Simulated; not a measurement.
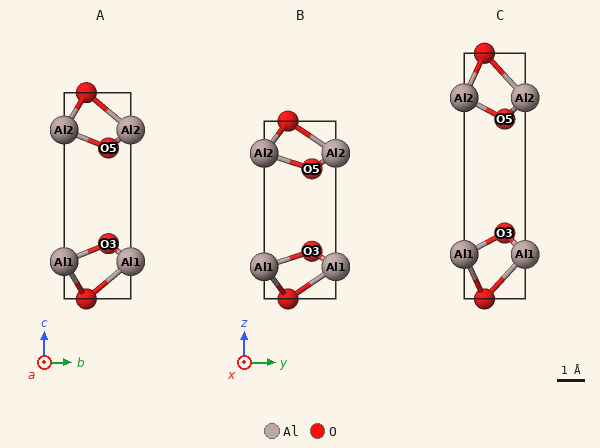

A crystal of Al$_{2}$O$_{3}$ (P-6m2): the ratio of the cell's length along z to its lengths across, counted as 1 for the reference, is changed at fixed volume (a c/a path), with the atoms kept at their fractional coordinates. x, y and z are the Cartesian axes of the input. The picture is a ball-and-stick view of the cell of the calculation, repeated 1 × 1 × 1 with one cell outlined, seen along the a axis.

These are results of DFT r2SCAN, scalar-relativistic, plane waves, PAW, not measurements. Settings: plane-wave cutoff 500 eV; k-point mesh 12 × 12 × 4; occupations gaussian; smearing width 0.05 eV; no spin polarisation. Energies (free energies at the smearing named) are counted from the relaxed crystal.

Order these geometries by energy, lowest first.

Lowest first: A (the relative ratio 1.00, 0 meV/atom), B (the relative ratio 0.80, 336 meV/atom), C (the relative ratio 1.30, 544 meV/atom). Over the whole scan: the lowest computed point lies at the relative ratio 1.00 (0 meV/atom). The end points stand at 336 meV/atom (0.80) and 544 meV/atom (1.30). The distortion keeps the space group P-6m2. At the relative ratio 1.30 the cell of the drawing goes a 2.856 → 2.617 Å, b 2.856 → 2.617 Å, c 7.661 → 9.126 Å.

Limits of the set-up: without a dispersion correction the spacing of layers or molecules that only dispersion holds together is unreliable.

Timing: 9 of the runs behind this (r2SCAN single point; inputs of 5 atoms) needed 19 to 33 s of wall time each (median 21 s), on one thread of Intel Xeon at 2.5 GHz (Skylake/Cascade Lake). Launch command: `dft run input.yaml --threads 1 --pin off --max-ram 2560MiB --backend cpu --events-out ev --progress --plain --runs-dir out`. The hosts were shared, and the program was a development build.
